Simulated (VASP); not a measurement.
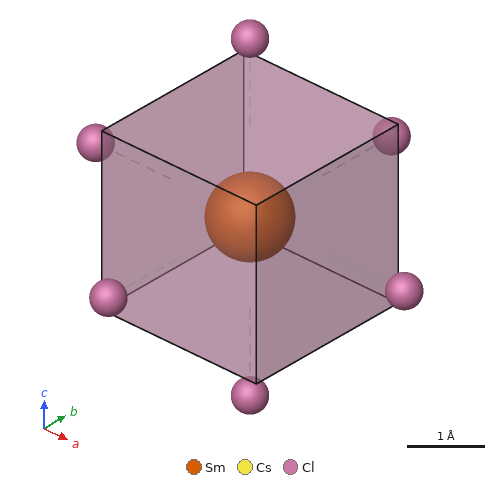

Voronoi cell (the region closer to this atom than to any other), computed from the atomic positions without radii. Central atom: Sm (1b) in CsSmCl₃; faces take the colour of the neighbour behind them. Source: a cell listed in the Materials Project, as set up for an electronic-structure calculation.

CsSmCl3, space group Pm-3m (No. 221), a = 5.500 Å, b = 5.500 Å, c = 5.500 Å, α = 90.00°, β = 90.00°, γ = 90.00°

| site | Wyckoff | x | y | z |
| --- | --- | --- | --- | --- |
| Sm | 1b | 0.5000 | 0.5000 | 0.5000 |
| Cs | 1a | 0.0000 | 0.0000 | 0.0000 |
| Cl | 3c | 0.5000 | 0.0000 | 0.5000 |

Give the Voronoi index ⟨n3,n4,n5,n6,…⟩ (numbers of faces with 3, 4, 5, 6 … edges).

6 faces, index ⟨0,6,0,0⟩: a cube.

What is the volume of this Voronoi cell?

20.8 Å³, against a mean of 33.3 Å³ per atom in this structure.

Tabulate the neighbours by distance and solid angle.

```csv
neighbour,faces,distance (Å),solid angle (% of sphere)
Cl,6,2.75,100.0
```

Time and hardware: the PBE single point behind this (5 atoms in its input) took 2.9 min of wall time on one MPI rank of Intel Xeon 6975P-C (Granite Rapids). Launch command: `mpirun -np 1 vasp_std > vasp.out`. The host was shared with other jobs, which can slow a run.
